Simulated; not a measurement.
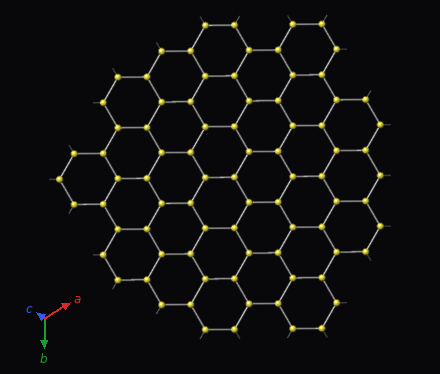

A cut-out of a periodic net derived from a crystal structure. Nodes are coloured by topological kind. One layer is drawn. Edges to nodes outside the piece are drawn as stubs.

Question: Describe the net.

Answer: A uninodal 3-connected, two-periodic (layers) net. It is the hcb net, known from graphene.

Question: Give point symbol and coordination sequence.

Answer: 6^3, sequence 3, 6, 9, 12, 15, 18.

Where the net comes from. System BN (space group R3m, No. 160); source of the atomic positions: the input geometry of an electronic-structure calculation (not necessarily at equilibrium). Bonds are taken as B–N below 1.6 Å. The graph is simplified in the usual way: terminal and isolated atoms are pruned, two-connected atoms become edges. B and N are 3-connected nodes.

The r2SCAN single point behind this (2 atoms in its input) took 8.9 s (wall time) on one thread (processor not recorded). The program was a development build.
